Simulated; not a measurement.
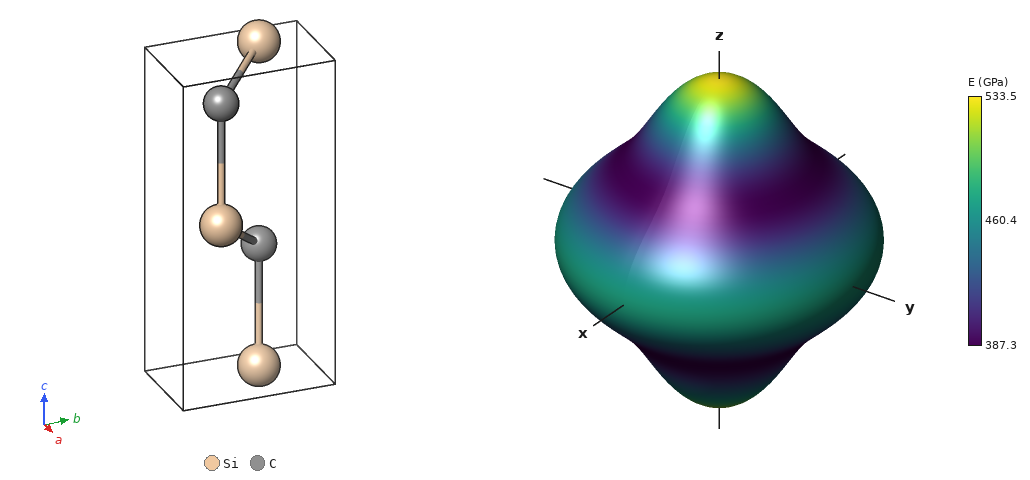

The plot gives the computed Young's modulus as a surface whose radius and colour give its value in each direction for SiC, space group P6_3mc (No. 186). The cell is drawn beside the plot.

Structure:
```yaml
crystal:
  lattice:
    - [3.07594, 0.00000, 0.00000]
    - [-1.53797, 2.66385, 0.00000]
    - [0.00000, 0.00000, 5.04776]
  atoms:
    - { symbol: Si, position: [0.33333, 0.66667, 0.00459] }
    - { symbol: Si, position: [0.66667, 0.33333, 0.50459] }
    - { symbol: C, position: [0.33333, 0.66667, 0.38041] }
    - { symbol: C, position: [0.66667, 0.33333, 0.88041] }
```

Calculation: elastic stress-strain coefficients at zero temperature from small strains of the given cell, Voigt order xx yy zz yz xz xy, Cartesian axes of the cell vectors; plane waves with PAW datasets, Γ-centred k mesh. Level: PBEsol, no spin polarisation.

wave cutoff 420 eV; k mesh 12×12×6; occupations fixed; ions relaxed; strain amplitude 0.002.

### Between which limits does E lie over all directions?

Over all directions E runs from 387 to 533 GPa, a ratio of 1.38.

### What is E along the Cartesian axes and along their diagonal?

E is 475 GPa along x, 475 GPa along y and 533 GPa along z, and 392 GPa along the body diagonal x + y + z.

Cost: the PBEsol elastic-constant run behind this (4 atoms in its input) took 5.3 min on one thread of AMD EPYC 7R43 (Zen 3), with a peak memory of 0.52 GiB. Launch command: `dft run input.yaml --threads 1 --pin off --max-ram 4096MiB --backend cpu --events-out ev --progress --plain --runs-dir out`. The host was shared, so the time is rough. The program was a development build.
